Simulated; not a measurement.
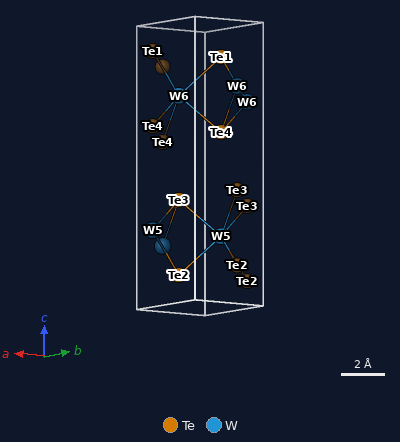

Fig. 1: The structure (ball-and-stick view of the cell of the calculation, seen at an oblique angle; neighbours outside the cell are drawn fainter; atoms are numbered from 1 in the order of the input). Near neighbours in the crystal (not all of them lie inside the picture): Te has 3 W at 2.72 Å; W has 6 Te at 2.72 Å.

## WTe2: single-point calculation

The run: single-point calculation of WTe2 (P6₃/mmc, 6 atoms in the cell). Method and program: DFT, PBE, dispersion d3bj, plane waves, PAW, PAW set soft_1, no spin polarisation.

The structure derives from a Materials Project entry. Figures and captions count atoms from 1; the log counts them from 0 in places.

**Input**
```yaml
crystal:
  lattice:
    - [3.5002203087, 0.0, 0.0]
    - [-1.7501101544, 3.0312797062, 0.0]
    - [0.0, 0.0, 13.7457965998]
  atoms:
    - { symbol: Te, position: [0.3333333333, 0.6666666667, 0.8828044516] }
    - { symbol: Te, position: [0.6666666667, 0.3333333333, 0.1171955484] }
    - { symbol: Te, position: [0.6666666667, 0.3333333333, 0.3828044516] }
    - { symbol: Te, position: [0.3333333333, 0.6666666667, 0.6171955484] }
    - { symbol: W, position: [0.3333333333, 0.6666666667, 0.25] }
    - { symbol: W, position: [0.6666666667, 0.3333333333, 0.75] }
basis:
  ecutwfc: 420
kpoints:
  mp_grid: { grid: [9, 9, 2] }
hamiltonian:
  xc: pbe
  pseudopotentials: { kind: paw, paw: { folder: soft_1 } }
  dispersion: d3bj
scf:
  occupations: { method: gaussian, width: 0.15 }
output:
  forces: true
  eigenvalues: true
  stress: true
```

Machine: 4 threads of Arm Neoverse N1, 98 GiB of memory available, shared host.

Launched with:
```bash
dft run input.yaml --threads 4 --pin off --max-ram 8192MiB --backend cpu --events-out ev --progress --plain --runs-dir out
```

**Output**
```
Engine: dft, aarch64-unknown-linux-gnu
Pseudopotentials: kind: paw
Pseudopotential: Te, paw, valence charge 16, recommended cutoff 420 eV (normal), [file]
Pseudopotential: W, paw, valence charge 14, recommended cutoff 420 eV (normal), [file]
Functional definition: PBE
  parameter kappa = 0.804
  parameter beta = 0.06672455060314922
  exchange = pbe_x(kappa = kappa, mu = beta*pi^2/3)
  correlation = pbe_c(beta = beta)
Crystal: 6 atoms, lattice volume = 145.845 Å³
Basis set: ecut = 420 eV, 2835 PW (Γ), exchange–correlation on 48×48×192 points (8 copies of the dense FFT grid, shifted against one another)
Bands: 56, of which v1, the nominal top of the filled ones, is band 46 counted from 1 (45 counted from 0)
Symmetry: 24 space group operations
Space group: P63/mmc (ITA 194), of the structure as read, at distance tolerance 5.3e-5 Å
k-points: 24 of 162
Non-local potential: Te, projectors of the file, l = 0: 2, l = 1: 2, l = 2: 2, l = 3: 1
Non-local potential: W, projectors of the file, l = 0: 3, l = 1: 2, l = 2: 2, l = 3: 1
PAW form: soft (Blöchl's): semilocal exchange-correlation on the pseudo side does not see the compensation charge
PAW one-centre angular grid: Te, 590 points (default); XC on 64 Gauss nodes
PAW one-centre angular grid: W, 590 points (default); XC on 64 Gauss nodes
Initial density: superposition of atomic densities (chi_scale 0.1, normalization cell, long waves kept (reshape's long-wave potential 0.05 eV rms))
Initial wavefunctions: pseudopotential atomic-orbital guess
Functional: x = pbe(κ = 0.804, μ = 0.2195149727645171), c = pbe(β = 0.06672455060314922)
SCF iter   1: F=—  HF=-48696.098395 eV  |F-HF|=—  |Δ(HF+E_count)|=         —  Δρ=3.50e-2  dr2=2.14e0  ethr=3.10e-3  ⟨swp⟩=7.1  Hψ=5238  notcnv=0
preconditioner: auto → Resta (q_TF=auto, 2.527 Å⁻¹)  ε∞=6.3  [insulator: Δε(μ)=0.766 eV  Ē_g=8.009 eV  σ=0.150 eV  W_gap=1.00  n_scr=52 (ndim 8)  ℏωp=18.4 eV  f_vac=0.003  D(μ)=0.00/eV (n_scr^D=0)  ε∞_Penn≈6.3]
SCF iter   2: F=—  HF=-48695.746938 eV  |F-HF|=—  |Δ(HF+E_count)|=   3.51e-1  Δρ=2.04e-2  dr2=6.99e-1  ethr=2.32e-3  ⟨swp⟩=2.0  Hψ=1730  notcnv=0  defer=64
SCF iter   3: F=—  HF=-48695.582691 eV  |F-HF|=—  |Δ(HF+E_count)|=   1.64e-1  Δρ=2.51e-3  dr2=9.19e-3  ethr=7.60e-4  ⟨swp⟩=2.2  Hψ=2504  notcnv=0  defer=64
SCF iter   4: F=—  HF=-48695.583202 eV  |F-HF|=—  |Δ(HF+E_count)|=   5.11e-4  Δρ=7.41e-4  dr2=1.23e-3  ethr=9.99e-6  ⟨swp⟩=2.0  Hψ=2409  notcnv=0  defer=42
automatic band count: iteration 4 solves 55 bands in place of 56: the levels show a gap, and the empty bands left out lie too high to hold charge; the band table lists the bands solved (type scf.n_extra_bands for more)
SCF iter   5: F=—  HF=-48695.583222 eV  |F-HF|=—  |Δ(HF+E_count)|=   1.99e-5  Δρ=2.07e-4  dr2=9.32e-5  ethr=1.34e-6  ⟨swp⟩=2.0  Hψ=2313  notcnv=0  defer=42
SCF iter   6: F=—  HF=-48695.583274 eV  |F-HF|=—  |Δ(HF+E_count)|=   5.26e-5  Δρ=6.26e-5  dr2=7.52e-6  ethr=1.01e-7  ⟨swp⟩=3.0  Hψ=2248  notcnv=0  defer=44
SCF iter   7: F=—  HF=-48695.583280 eV  |F-HF|=—  |Δ(HF+E_count)|=   6.05e-6  Δρ=2.10e-5  dr2=7.92e-7  ethr=8.17e-9  ⟨swp⟩=2.0  Hψ=2189  notcnv=0  defer=44
SCF iter   8: F=-48695.583281 eV  HF=-48695.583281 eV  |F-HF|=7.12e-8  |Δ(HF+E_count)|=   8.76e-7  Δρ=5.91e-6  dr2=5.21e-8  ethr=1.09e-10  ⟨swp⟩=11.4  Hψ=5793  notcnv=0
SCF 1 converged in 8 iterations: F = -48695.583281 eV  dr2 = 5.21e-8
  greatest PAW one-centre occupation: 0.999 electrons in one spin orbital (limit 2), on the W atom at site 5 (counted from 0), in its partial waves of l = 0
```

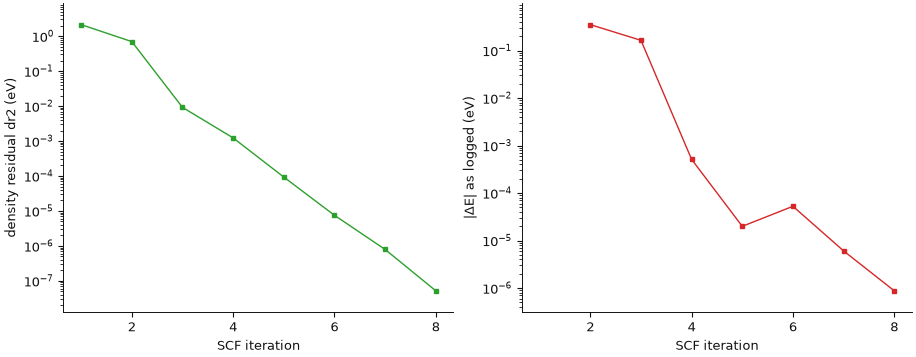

Fig. 2: Convergence of the self-consistent field: density residual dr2 and size of the energy change against the SCF iteration. The residual falls at every step.

```
SCF converged after 8 iterations
Free energy (F): -48695.583281 eV
Harris-Foulkes:  -48695.583281 eV  (|F-HF|=7.12e-8)
Internal energy: -48695.583278 eV  (E = F + TS)
E sigma→0 (E₀):  -48695.583279 eV
Entropy (-TS):   -0.000003 eV (-0.001 meV/atom)
Fermi energy:    13.822195 eV
--- Per-component energies (eV) ---
  E_band       = -1163.560139
  E_kinetic    = 1538.060719
  E_local      = -7909.198867  (includes V_loc(G=0)·N_el)
  E_nonlocal   = 216.462422
  E_hartree    = 3888.554198
  E_xc         = -1025.986211
  E_vxc        = -871.884365  (∫ρ·V_xc dr)
  E_paw        = -35844.133676  (= ΣΔE_a)
  E_vpaw       = -1914.117184  (= ΣTr[D̂ρ^β])
  E_aug_tail   = 0.000648  (compensation charges beyond the density's cutoff)
  E_ewald      = -9556.054396
  E_disp       = -3.288116  (pairwise vdW)
  E_smearing   = -0.000003  (= −TS)
  E_closure    = 0.000000  (closes the sum)
  Σ components = -48695.583281   (vs F -48695.583281, Δ=0.00e0)
--- Forces (eV/Å), atoms counted from 1 ---
  atom   1  Te     0.00000000    -0.00000000     0.00110738
  atom   2  Te    -0.00000000     0.00000000    -0.00110738
  atom   3  Te    -0.00000000     0.00000000     0.00110738
  atom   4  Te     0.00000000    -0.00000000    -0.00110738
  atom   5  W      0.00000000    -0.00000000     0.00000000
  atom   6  W     -0.00000000     0.00000000    -0.00000000
  max |Σ_I F_I| component: 1.50e-17 eV/Å
--- Stress (GPa, compression-positive) ---
       -0.006382      -0.000000       0.000000
       -0.000000      -0.006382       0.000000
        0.000000       0.000000      -0.014786
  P = ⅓ Tr σ = -0.0092 GPa (-0.092 kbar)
--- Band table (eV; the first three rows and the last of 24) ---
  k-point 0: bands = ["-60.5665", "-60.5665", "-24.8157", "-24.8157", "-24.7704", "-24.7704", "-24.7704", "-24.7704", "-23.3787", "-23.3787", "-23.3783", "-23.3783", "-23.3667", "-23.3667", "-23.3665", "-23.3665", "-23.3240", "-23.3240", "-23.3214", "-23.3214", "-23.3176", "-23.3156", "-23.3093", "-23.3093", "-23.3093", "-23.3074", "-23.3074", "-23.3074", "-0.1345", "0.2453", "0.8682", "1.5182", "6.7282", "8.2600", "9.8508", "11.5099", "11.5099", "11.5333", "11.5333", "12.2254", "12.4180", "12.4180", "12.4761", "12.4761", "13.0128", "13.4063", "16.3685", "16.3685", "16.5278", "16.5278", "16.5337", "16.5337", "16.8851", "16.8851", "18.5153"]
  k-point 1: bands = ["-60.5665", "-60.5665", "-24.8158", "-24.8158", "-24.7704", "-24.7704", "-24.7704", "-24.7704", "-23.3785", "-23.3785", "-23.3785", "-23.3785", "-23.3666", "-23.3666", "-23.3666", "-23.3666", "-23.3228", "-23.3228", "-23.3228", "-23.3228", "-23.3167", "-23.3167", "-23.3083", "-23.3083", "-23.3083", "-23.3083", "-23.3082", "-23.3082", "0.0092", "0.0092", "1.2319", "1.2319", "7.3219", "7.3219", "11.0859", "11.0859", "11.5213", "11.5213", "11.5213", "11.5213", "12.4472", "12.4472", "12.4472", "12.4472", "13.3121", "13.3121", "16.3982", "16.3982", "16.3982", "16.3982", "16.7581", "16.7581", "16.7581", "16.7581", "18.9707"]
  k-point 2: bands = ["-60.5661", "-60.5661", "-24.8182", "-24.8182", "-24.7823", "-24.7823", "-24.7741", "-24.7741", "-23.3762", "-23.3761", "-23.3758", "-23.3757", "-23.3679", "-23.3679", "-23.3651", "-23.3649", "-23.3243", "-23.3217", "-23.3216", "-23.3194", "-23.3165", "-23.3162", "-23.3088", "-23.3086", "-23.3081", "-23.3078", "-23.3061", "-23.3060", "0.0531", "0.4321", "1.0030", "1.6323", "6.9466", "8.4701", "9.7900", "11.0179", "11.0740", "11.6539", "11.6945", "11.7643", "12.1489", "12.2254", "12.2845", "12.3162", "13.1743", "13.1825", "15.8715", "15.9557", "15.9883", "15.9909", "16.1443", "16.4860", "16.5712", "16.7926", "19.1946"]
  k-point 23: bands = ["-60.5622", "-60.5622", "-24.8519", "-24.8519", "-24.8387", "-24.8387", "-24.8380", "-24.8380", "-23.3666", "-23.3666", "-23.3653", "-23.3653", "-23.3629", "-23.3629", "-23.3522", "-23.3522", "-23.3294", "-23.3294", "-23.3292", "-23.3292", "-23.2969", "-23.2969", "-23.2967", "-23.2967", "-23.2948", "-23.2948", "-23.2878", "-23.2878", "2.6918", "2.6918", "2.8804", "2.8804", "8.1040", "8.1040", "8.3446", "8.3446", "9.1044", "9.1044", "9.3970", "9.3970", "10.4959", "10.4959", "11.1801", "11.1801", "13.2036", "13.2036", "14.5070", "14.5070", "15.1710", "15.1710", "16.1529", "16.1529", "17.0130", "17.0130", "18.4278"]
```

**Key numbers**

| quantity | value |
| --- | --- |
| outcome | converged |
| space group (tolerance 0.01 Å) | P6₃/mmc (194) |
| electrons treated | 92 |
| free energy | −48695.5833 eV |
| Fermi energy | 13.822 eV |
| gap on the k-point mesh | 0.80 eV |
| pressure | −0.01 GPa |
| largest force (length of the vector) | 0.001 eV/Å |
| wall time | 5.8 s (CPU time 21 s) |
| peak memory | 0.55 GiB |

**Remarks**

Settings chosen away from the usual ones: scf.occupations.width set to 0.15 (from 0.02). Spin–orbit coupling is left out, which matters for W.
